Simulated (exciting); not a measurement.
CdO

Input

```
<input>
  <title>CdO</title>
  <structure speciespath="./" tshift="false">
    <crystal scale="1">
      <basevect>0.000000000000 4.439911529808 4.439911529808</basevect>
      <basevect>4.439911529808 0.000000000000 4.439911529808</basevect>
      <basevect>4.439911529808 4.439911529808 0.000000000000</basevect>
    </crystal>
    <species speciesfile="Cd.xml" rmt="2.3">
      <atom coord="0.000000000000 0.000000000000 0.000000000000"/>
    </species>
    <species speciesfile="O.xml" rmt="1.45">
      <atom coord="0.500000000000 0.500000000000 0.500000000000"/>
    </species>
  </structure>
  <groundstate do="fromscratch" ngridk="6 6 6" rgkmax="6.5" gmaxvr="14" lmaxapw="10" lmaxmat="10" lmaxvr="8" xctype="GGA_PBE" stype="Gaussian" swidth="0.00036749" nempty="10" ValenceRelativity="iora*" epsengy="1e-06" epspot="1e-06" maxscl="80" tforce="true" outputlevel="low"/>
  <properties>
    <chargedensityplot>
      <plot3d>
        <box grid="17 17 17">
          <origin coord="0 0 0"/>
          <point coord="1 0 0"/>
          <point coord="0 1 0"/>
          <point coord="0 0 1"/>
        </box>
      </plot3d>
    </chargedensityplot>
    <elfplot>
      <plot3d>
        <box grid="17 17 17">
          <origin coord="0 0 0"/>
          <point coord="1 0 0"/>
          <point coord="0 1 0"/>
          <point coord="0 0 1"/>
        </box>
      </plot3d>
    </elfplot>
    <exccplot>
      <plot3d>
        <box grid="17 17 17">
          <origin coord="0 0 0"/>
          <point coord="1 0 0"/>
          <point coord="0 1 0"/>
          <point coord="0 0 1"/>
        </box>
      </plot3d>
    </exccplot>
  </properties>
</input>
```

Command:

```sh
OMP_NUM_THREADS=4 exciting_smp
```

Below, planes, directions and counts refer to the conventional cell (a = 4.70 Å, b = 4.70 Å, c = 4.70 Å, α = 90.00°, β = 90.00°, γ = 90.00°).

Space group Fm-3m.

Computed with exciting Kohn-Sham DFT of a periodic cell, PBE, all-electron LAPW+lo, shipped species files (exciting).

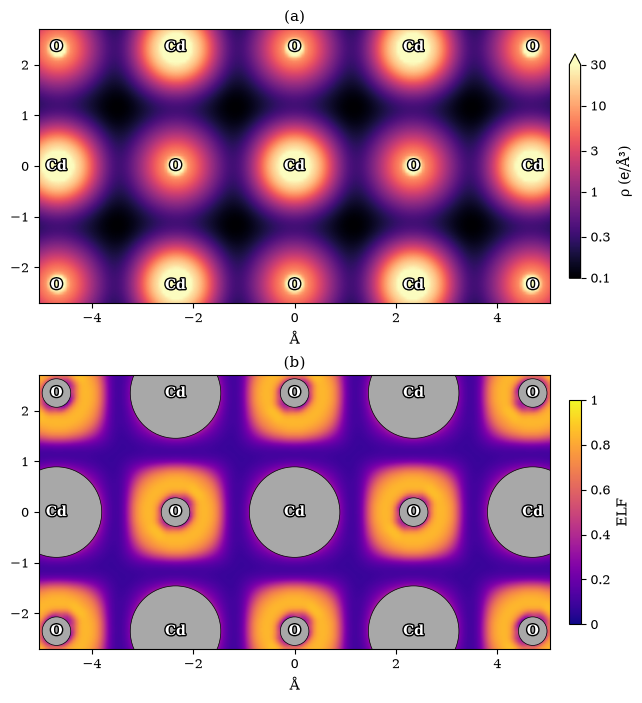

Figure 1. (a) electron density; (b) electron localisation function on the (100) plane of the conventional cell. Grey discs cover the atomic cores in the ELF map.

> What do the fields say about this system?

- The section cuts through Cd and O sites.
- Cd–O (2.35 Å): the density is about 0.35 e/Å³ at the midpoint; the ELF is about 0.10 at the midpoint (no shared electron pair shows on this line).
- Between the atoms the lowest density in this plane is 0.1 e/Å³.

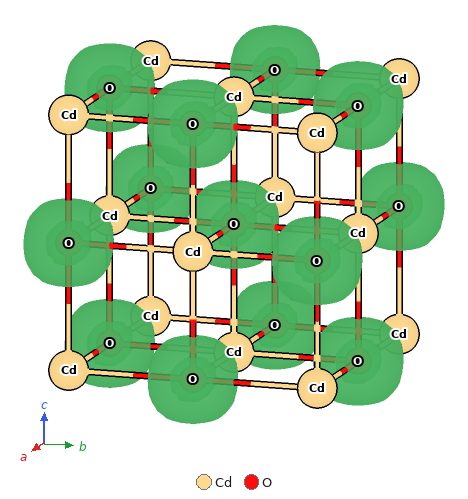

Figure 2. Isosurface of the electron localisation function at 0.7 (green), seen slightly off an axis. Only the valence region is drawn (cores and ρ < 0.01 e/Å³ removed). Sticks mark near contacts.

> What do the ELF domains correspond to?

The ELF exceeds this value in four regions wrapped around O (the valence shell of each), counted in one cell of 8 atoms. Regions shared between cells count once.

Run time: the PBE single point behind this (2 atoms in its input) took 67 s of wall time on 4 threads of Arm Neoverse V1. The host was shared with other jobs, which can slow a run.
